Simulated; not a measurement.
# Geometry relaxation of Ni₉Si₅ (part 2 of 3)

Ni₉Si₅ (slab, 14 atoms in the cell); DFT PBEsol, scalar-relativistic, plane waves, PAW, no spin polarisation; cutoff 420 eV, 9×9×1 k-mesh, Gaussian smearing of 0.1 eV. The structure derives from an entry of the Crystallography Open Database. The input holds or restrains some coordinates. It belongs to a series of runs on one base structure; here: clean slab, lower half held.

Geometry of the input (Å; fractional positions):
```
3.8685  0.0000  0.0000
-1.9342  3.3502  0.0000
0.0000  0.0000  26.8340
Si 0.6667  0.3333  0.3168
Ni 0.3333  0.6667  0.3168
Ni 0.0000  0.0000  0.3626
Si 0.3333  0.6667  0.4084
Ni 0.6667  0.3333  0.4084
Ni 0.0000  0.0000  0.4542
Si 0.6667  0.3333  0.5000
Ni 0.3333  0.6667  0.5000
Ni 0.0000  0.0000  0.5458
Si 0.3333  0.6667  0.5916
Ni 0.6667  0.3333  0.5916
Ni 0.0000  0.0000  0.6374
Si 0.6667  0.3333  0.6832
Ni 0.3333  0.6667  0.6832
```

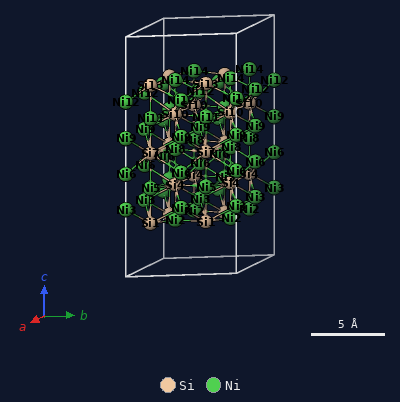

The geometry at step 5 of the log (ball-and-stick view of the 2 × 2 repeat of the cell, with the vacuum cut short, seen slightly off an axis; atoms are numbered from 1 in the order of the input).

**Log, continued**
```
SCF iter   1: F=—  HF=-55357.373129 eV  |F-HF|=—  |Δ(HF+E_count)|=         —  Δρ=3.63e-3  dr2=3.32e-2  ethr=1.05e-4  p=0.015 e·Å  D=7.82e-3 V/Å  ΔV_dip=-0.21 eV  dr2_dipole=5.33e-4  V_vac-E_F(+/−)=4.47/4.68 eV  ⟨swp⟩=4.1  Hψ=3464  notcnv=0  defer=148
efield: sawtooth ramp at fractional position 0.9800 (handed on by an earlier solve), width 0.0400; the density the first Hamiltonian is built on has a dipole p = 0.015 e·Å; the dipole correction subtracts the counter field D = 7.82e-3 V/Å, which shifts the + side's vacuum level by -0.21 eV against the − side's; the planar-averaged density in the ramp window peaks in size at 4.4e-6 e/Å³
preconditioner: auto → LDOS  [metal: Δε(μ)=0.025 eV  Ē_g=6.936 eV  σ=0.100 eV  W_gap=0.14  n_scr=98 (ndim 8)  ℏωp=20.9 eV  f_vac=0.522  D(μ)=6.81/eV (n_scr^D=22)  β→1.0]
SCF iter   2: F=—  HF=-55357.378956 eV  |F-HF|=—  |Δ(HF+E_count)|=   5.83e-3  Δρ=4.37e-3  dr2=6.09e-2  ethr=1.82e-5  p=0.014 e·Å  D=7.41e-3 V/Å  ΔV_dip=-0.20 eV  dr2_dipole=1.14e-4  V_vac-E_F(+/−)=4.49/4.69 eV  ⟨swp⟩=2.1  Hψ=2622  notcnv=0  defer=147
SCF iter   3: F=—  HF=-55357.369612 eV  |F-HF|=—  |Δ(HF+E_count)|=   9.34e-3  Δρ=7.76e-4  dr2=2.84e-3  ethr=1.82e-5  p=0.016 e·Å  D=8.21e-3 V/Å  ΔV_dip=-0.22 eV  dr2_dipole=1.94e-4  V_vac-E_F(+/−)=4.47/4.69 eV  ⟨swp⟩=2.0  Hψ=2103  notcnv=0  defer=147
SCF iter   4: F=—  HF=-55357.369445 eV  |F-HF|=—  |Δ(HF+E_count)|=   1.66e-4  Δρ=3.63e-4  dr2=2.86e-4  ethr=1.56e-6  p=0.018 e·Å  D=9.35e-3 V/Å  ΔV_dip=-0.25 eV  dr2_dipole=6.26e-5  V_vac-E_F(+/−)=4.44/4.69 eV  ⟨swp⟩=2.9  Hψ=1943  notcnv=0  defer=147
SCF iter   5: F=—  HF=-55357.369500 eV  |F-HF|=—  |Δ(HF+E_count)|=   5.43e-5  Δρ=1.76e-4  dr2=7.44e-5  ethr=1.57e-7  p=0.018 e·Å  D=9.17e-3 V/Å  ΔV_dip=-0.25 eV  dr2_dipole=3.62e-8  V_vac-E_F(+/−)=4.44/4.69 eV  ⟨swp⟩=2.0  Hψ=1793  notcnv=0  defer=147
SCF iter   6: F=—  HF=-55357.369509 eV  |F-HF|=—  |Δ(HF+E_count)|=   9.61e-6  Δρ=8.58e-5  dr2=2.07e-5  ethr=4.09e-8  p=0.018 e·Å  D=9.38e-3 V/Å  ΔV_dip=-0.25 eV  dr2_dipole=1.07e-6  V_vac-E_F(+/−)=4.44/4.69 eV  ⟨swp⟩=2.4  Hψ=1802  notcnv=0  defer=147
SCF iter   7: F=—  HF=-55357.369514 eV  |F-HF|=—  |Δ(HF+E_count)|=   5.12e-6  Δρ=2.99e-5  dr2=4.25e-6  ethr=1.14e-8  p=0.018 e·Å  D=9.39e-3 V/Å  ΔV_dip=-0.25 eV  dr2_dipole=1.24e-6  V_vac-E_F(+/−)=4.44/4.69 eV  ⟨swp⟩=2.0  Hψ=1690  notcnv=0  defer=147
SCF iter   8: F=-55357.369519 eV  HF=-55357.369519 eV  |F-HF|=4.29e-7  |Δ(HF+E_count)|=   4.18e-6  Δρ=1.73e-5  dr2=8.82e-7  ethr=1.72e-9  p=0.018 e·Å  D=9.41e-3 V/Å  ΔV_dip=-0.25 eV  dr2_dipole=9.54e-8  V_vac-E_F(+/−)=4.44/4.69 eV  ⟨swp⟩=21.2  Hψ=13218  notcnv=0
SCF 4 converged in 8 iterations: F = -55357.369519 eV  dr2 = 8.82e-7
relax step   4: F+E_penalty+E_count = -55357.36951894 eV  Δ(F+E_penalty+E_count) = -7.141e-3 eV  max|allowed force component| = 3.561e-2 eV/Å  Δτ_max = 0.0530 Å  (8 SCF iters, dr2 threshold 3.13e-6 eV, accepted)
SCF iter   1: F=—  HF=-55357.370087 eV  |F-HF|=—  |Δ(HF+E_count)|=         —  Δρ=5.50e-4  dr2=1.57e-3  ethr=9.06e-6  p=0.018 e·Å  D=9.41e-3 V/Å  ΔV_dip=-0.25 eV  dr2_dipole=1.80e-5  V_vac-E_F(+/−)=4.44/4.69 eV  ⟨swp⟩=2.0  Hψ=2354  notcnv=0  defer=150
efield: sawtooth ramp at fractional position 0.9800 (handed on by an earlier solve), width 0.0400; the density the first Hamiltonian is built on has a dipole p = 0.018 e·Å; the dipole correction subtracts the counter field D = 9.41e-3 V/Å, which shifts the + side's vacuum level by -0.25 eV against the − side's; the planar-averaged density in the ramp window peaks in size at 5.5e-6 e/Å³
preconditioner: auto → LDOS  [metal: Δε(μ)=0.028 eV  Ē_g=6.936 eV  σ=0.100 eV  W_gap=0.16  n_scr=98 (ndim 8)  ℏωp=20.9 eV  f_vac=0.522  D(μ)=6.83/eV (n_scr^D=22)  β→1.0]
SCF iter   2: F=—  HF=-55357.370079 eV  |F-HF|=—  |Δ(HF+E_count)|=   8.09e-6  Δρ=5.49e-4  dr2=1.41e-3  ethr=8.64e-7  p=0.017 e·Å  D=8.78e-3 V/Å  ΔV_dip=-0.24 eV  dr2_dipole=3.82e-7  V_vac-E_F(+/−)=4.46/4.69 eV  ⟨swp⟩=3.1  Hψ=2558  notcnv=0  defer=150
SCF iter   3: F=—  HF=-55357.369804 eV  |F-HF|=—  |Δ(HF+E_count)|=   2.75e-4  Δρ=1.87e-4  dr2=7.49e-5  ethr=7.76e-7  p=0.018 e·Å  D=9.15e-3 V/Å  ΔV_dip=-0.25 eV  dr2_dipole=1.57e-6  V_vac-E_F(+/−)=4.44/4.69 eV  ⟨swp⟩=2.0  Hψ=1823  notcnv=0  defer=150
SCF iter   4: F=—  HF=-55357.369876 eV  |F-HF|=—  |Δ(HF+E_count)|=   7.12e-5  Δρ=8.88e-5  dr2=2.25e-5  ethr=4.12e-8  p=0.017 e·Å  D=9.09e-3 V/Å  ΔV_dip=-0.24 eV  dr2_dipole=6.10e-7  V_vac-E_F(+/−)=4.45/4.69 eV  ⟨swp⟩=3.0  Hψ=2385  notcnv=0  defer=150
SCF iter   5: F=—  HF=-55357.369880 eV  |F-HF|=—  |Δ(HF+E_count)|=   4.01e-6  Δρ=5.61e-5  dr2=8.86e-6  ethr=1.23e-8  p=0.018 e·Å  D=9.13e-3 V/Å  ΔV_dip=-0.24 eV  dr2_dipole=4.30e-8  V_vac-E_F(+/−)=4.45/4.69 eV  ⟨swp⟩=2.0  Hψ=1524  notcnv=0  defer=150
SCF iter   6: F=—  HF=-55357.369880 eV  |F-HF|=—  |Δ(HF+E_count)|=   4.28e-7  Δρ=2.49e-5  dr2=1.80e-6  ethr=4.87e-9  p=0.018 e·Å  D=9.12e-3 V/Å  ΔV_dip=-0.24 eV  dr2_dipole=1.35e-8  V_vac-E_F(+/−)=4.45/4.69 eV  ⟨swp⟩=1.2  Hψ=1219  notcnv=0  defer=150
SCF iter   7: F=-55357.369883 eV  HF=-55357.369882 eV  |F-HF|=8.63e-7  |Δ(HF+E_count)|=   1.71e-6  Δρ=4.48e-6  dr2=4.09e-8  ethr=5.49e-11  p=0.018 e·Å  D=9.12e-3 V/Å  ΔV_dip=-0.24 eV  dr2_dipole=9.31e-10  V_vac-E_F(+/−)=4.45/4.69 eV  ⟨swp⟩=18.3  Hψ=13088  notcnv=0
SCF 5 converged in 7 iterations: F = -55357.369883 eV  dr2 = 4.09e-8
relax step   5: F+E_penalty+E_count = -55357.36988262 eV  Δ(F+E_penalty+E_count) = -3.637e-4 eV  max|allowed force component| = 1.009e-2 eV/Å  Δτ_max = 0.0080 Å  (7 SCF iters, accepted)
```

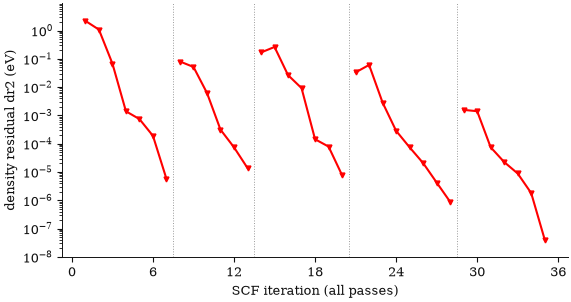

Convergence of the self-consistent field: density residual dr2 against the SCF iteration. The dotted lines part the SCF passes of the relaxation: geometry steps, rejected trials and re-solves on a re-selected basis. The 5 passes take 6 to 8 iterations each, 35 in all.

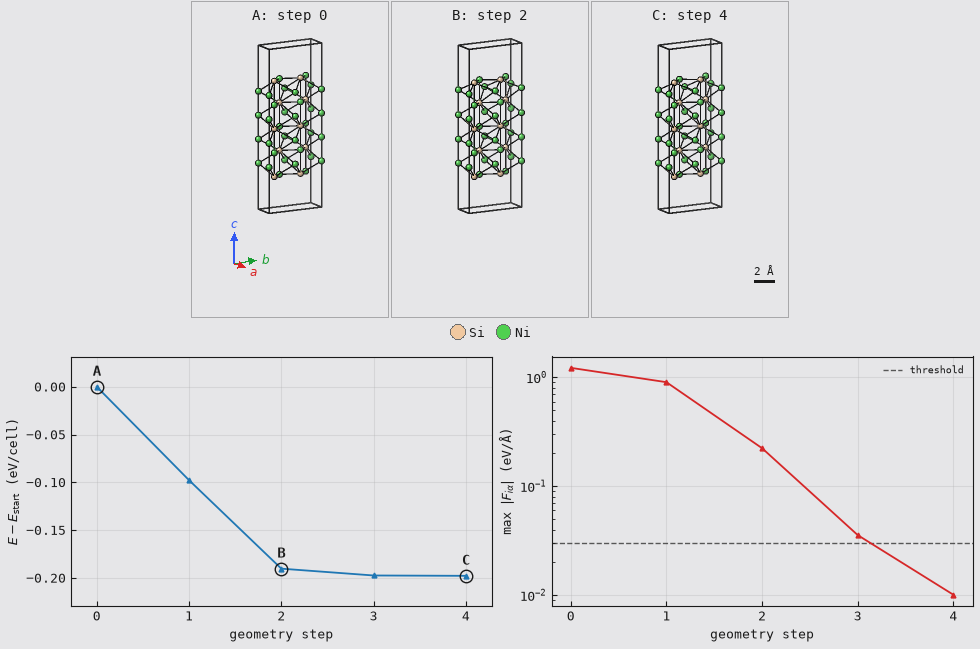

Frames of the restrained relaxation (ball-and-stick view of the 1 × 2 repeat of the cell, with the vacuum cut short, seen slightly off an axis) above the curves, on which the letters mark them (the first geometry is step 0 here and step 1 in the log).

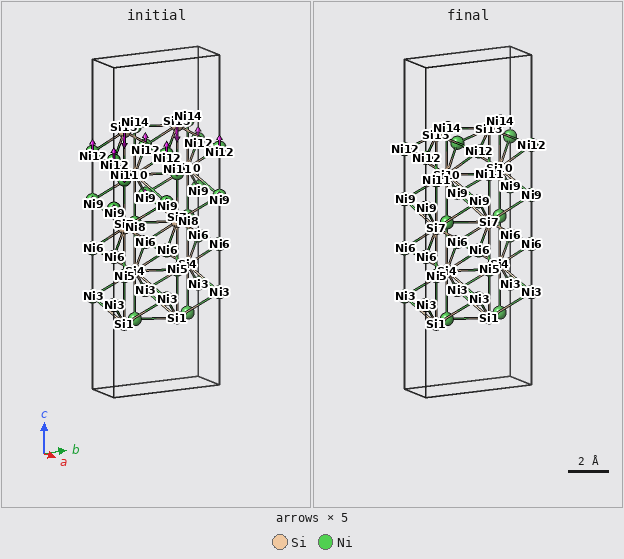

Before (left) and after (right) the restrained relaxation, at one scale (ball-and-stick view of the 1 × 2 repeat of the cell, with the vacuum cut short, seen slightly off an axis). The pink arrows give the displacements, magnified 5 times. After 4 geometry steps the energy has fallen by 0.198 eV per cell of the calculation. Largest force component left free by the constraints: 1.2 eV/Å at the start, 0.01 eV/Å at the end. Si13 moves most: 0.18 Å. By element the largest moves are Si 0.18 Å, Ni 0.14 Å. The cell doesn't change. Distances before and after: Ni11–Si13 2.458 → 2.313 Å, Ni12–Si13 2.549 → 2.411 Å, Si10–Ni14 2.458 → 2.384 Å, Si10–Ni12 2.549 → 2.619 Å. Among the angles that change: Si10–Ni12–Si13 180.0° → 170.6°, Si13–Ni12–Si13 98.7° → 106.7°, Si10–Ni12–Si10 98.7° → 95.2°. (Atoms are counted from 1 in the order of the input.)

```
WARN: The output density's exchange-correlation potential varies sharply where the density is thin. Do not read a vacuum level from v_tot or v_xc, or from such a field of the output density. On a cell that repeats whose density bears no net charge and no dipole along the vacuum's axis use v_es (v_loc + v_h of the components); under efield.dipole_correction with no amplitude use v_es + v_field, which holds any external_charges[].barrier, or the levels of the report's work_function block, which leave it out; under a non-zero efield.amplitude the vacuum is tilted and has no level; on a cell that repeats and bears such a dipole with no correction it is tilted too, and efield.dipole_correction with no amplitude gives each side of its ramp a level where efield: is served; in a cell that repeats whose density bears a net charge (total_charge, or a fill off its count) it is curved and has none; of a slab under crystal.periodic whose density bears no net charge use v_es, which has a level on each side, short of where the two are joined; of another it falls or rises all the way out and has none; of a slab beside external_charges read slab_vacuum_level instead, which it has where they leave it neutral. The grid or the basis barely resolves most such structure, and the values can differ between equally converged runs; as a rule a tighter scf.convergence.dr2_threshold does not remove it. Where the density itself ripples (under the LDA too) a higher basis.ecutwfc lessens it. The files hold the spikes' plane waves up to the density's cutoff. Files: v_tot_of_output_density and the like, and their columns of v_z.tsv (output.write_potential); v_xc_of_output_density and the like, and their columns of v_comp_z.tsv (output.write_potential_components). Measured: with its Gaussian average of σ = 0.25 Å subtracted twice, the exchange-correlation potential is over 0.1 eV at 8 of the grid points where the equally averaged density (valence and model cores) is under 1e-3 e/Å³, and 0.226 eV at the most among them, at an averaged density of 3.4e-9 e/Å³. The input density's (outcome.potential() and, of a run that writes arrays, v_tot and v_xc) is over 0.1 eV, so measured, at 6062 points of its own thin density, 0.307 eV at the most. See output.write_potential in the manual, Limitations
SCF converged after 7 iterations
Free energy (F): -55357.369883 eV
Harris-Foulkes:  -55357.369882 eV  (|F-HF|=8.63e-7)
Internal energy: -55357.335823 eV  (E = F + TS)
E sigma→0 (E₀):  -55357.352853 eV
Entropy (-TS):   -0.034059 eV (-2.433 meV/atom)
Fermi energy:    4.918058 eV
Dipole field:    D = 0.009149 V/Å  (p = 0.017584 e·Å, saw-weighted, corrected)
Work function:   Φ+ = 4.4450 eV   Φ− = 4.6905 eV
Levels:          The Fermi level and band energies are counted from a zero that moves with the ramp; work functions are not
--- Per-component energies (eV) ---
  E_band       = -4771.741568
  E_kinetic    = 2788.836261
  E_local      = -388555.682400  (includes V_loc(G=0)·N_el)
  E_nonlocal   = 5870.749794
  E_hartree    = 190560.332013
  E_xc         = -1046.590655
  E_vxc        = -1235.157872  (∫ρ·V_xc dr)
  E_paw        = -16868.722031  (= ΣΔE_a)
  E_vpaw       = -4761.123662  (= ΣTr[D̂ρ^β])
  E_aug_tail   = 0.004293  (compensation charges beyond the density's cutoff)
  E_efield     = 0.000080  (sawtooth field / dipole correction)
  E_vefield    = -0.007976  (∫n·V_field dr)
  E_ewald      = 151891.803418
  E_core_change = 1.933403  (= ΣΔE_core)
  E_smearing   = -0.034059  (= −TS)
  E_closure    = -0.000000  (closes the sum)
  Σ components = -55357.369883   (vs F -55357.369883, Δ=0.00e0)
--- Forces (eV/Å), atoms counted from 1 ---
  atom   1  Si     0.00000000     0.00000000     0.72321079
  atom   2  Ni     0.00000000     0.00000000     0.67665505
  atom   3  Ni    -0.00000000     0.00000000    -1.25300947
  atom   4  Si     0.00000000    -0.00000000    -0.21361142
  atom   5  Ni     0.00000000     0.00000000    -0.07322951
  atom   6  Ni     0.00000000    -0.00000000     0.13345598
  atom   7  Si     0.00000000     0.00000000     0.00423588
  atom   8  Ni     0.00000000    -0.00000000     0.01008906
  atom   9  Ni     0.00000000     0.00000000    -0.00393721
  atom  10  Si     0.00000000    -0.00000000    -0.00947677
  atom  11  Ni     0.00000000     0.00000000     0.00863036
  atom  12  Ni     0.00000000    -0.00000000    -0.00148437
  atom  13  Si    -0.00000000     0.00000000    -0.00848691
  atom  14  Ni     0.00000000     0.00000000     0.00693856
  max |Σ_I F_I| component: 2.00e-5 eV/Å
--- Band table (eV; the first three rows and the last of 12) ---
  k-point 0: bands = ["-98.4988", "-98.4518", "-98.3937", "-98.2960", "-98.1056", "-98.0968", "-98.0714", "-98.0102", "-98.0012", "-59.0936", "-59.0936", "-59.0562", "-59.0562", "-59.0182", "-59.0028", "-59.0028", "-58.9429", "-58.8790", "-58.8782", "-58.8782", "-58.8200", "-58.7594", "-58.7594", "-58.7496", "-58.7496", "-58.6548", "-58.6548", "-58.6356", "-58.5992", "-58.5992", "-58.5838", "-58.5838", "-58.5325", "-58.4775", "-58.4765", "-58.4170", "-7.7349", "-7.0624", "-5.8814", "-4.4581", "-3.4053", "-0.7944", "-0.2550", "-0.2550", "-0.0995", "-0.0995", "0.2236", "0.2376", "0.2376", "0.6634", "0.6634", "0.7860", "1.0079", "1.0559", "1.0559", "1.4065", "1.4065", "1.5080", "1.5080", "1.6010", "1.6010", "1.6415", "1.6415", "2.7704", "2.8384", "2.8384", "2.8549", "3.0892", "3.1126", "3.1126", "3.1945", "3.4114", "3.4226", "3.4226", "3.5290", "3.5290", "3.5525", "3.5525", "3.5980", "3.5980", "3.6411", "3.6411", "3.7808", "3.7808", "4.1092", "4.1092", "4.7653", "5.2402", "6.8008", "7.4830", "7.6746", "7.7742", "7.7742", "7.8566", "7.8566", "7.9197", "7.9624", "7.9624", "8.0409", "8.3351", "8.3351", "8.4993", "8.4993", "8.8061", "8.8061", "8.9813", "9.1195", "9.1195", "9.4753", "9.6814"]
```

A run of the PBEsol relaxation behind this (14 atoms in its input) took 51 s (wall time) on 4 threads of Intel Xeon 6975P-C (Granite Rapids), with a peak memory of 1.3 GiB. Command: `dft run input.yaml --threads 4 --pin off --max-ram 10240MiB --backend cpu --events-out ev --progress --plain --runs-dir out`. The host was shared, so the time is rough. The program was a development build.
